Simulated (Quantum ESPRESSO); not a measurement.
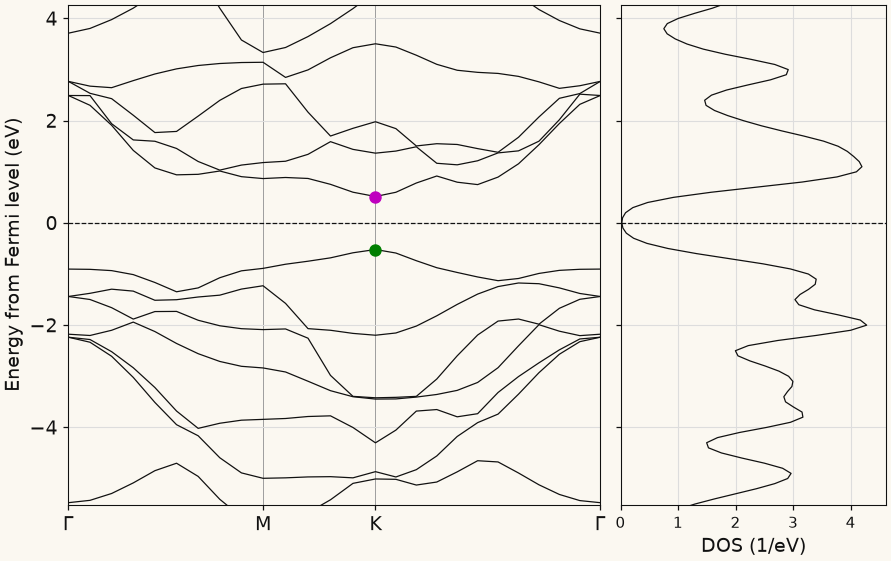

Band structure and density of states of a single 1H layer of MoTe₂, 3 atoms in the cell. Method: LDA, GBRV 1.5 LDA, no spin polarisation, no spin-orbit coupling, 9×9×2 k mesh, 612 eV cutoff (Quantum ESPRESSO 7.5). Energies are counted from the Fermi level. The DOS curve is built from the levels of the k mesh with Gaussians 0.55 eV wide, which also blur the band edges; ripples of that width can come from the mesh.

The material is gapped. The gap along this path is 1.04 eV and direct: both edges lie at K. The top valence level at K is a single band, not degenerate (spin aside). The top valence band spans 0.8 eV and the lowest conduction band 2.0 eV. The direct gaps are 1.04 eV at K, 1.76 eV at M and 3.40 eV at Γ.

Spin-orbit coupling is left out, which matters for Te and Mo. The measured monolayer has a direct gap at K; the cell width and spin-orbit coupling decide how near Γ comes to the top. LDA, GGA and most meta-GGA functionals understate gaps.

Time and hardware: the LDA band structure behind this (3 atoms in its input) needed 71 s (wall time) on 2 MPI ranks of Intel Xeon 6975P-C (Granite Rapids). The host was shared with other jobs, which can slow a run.
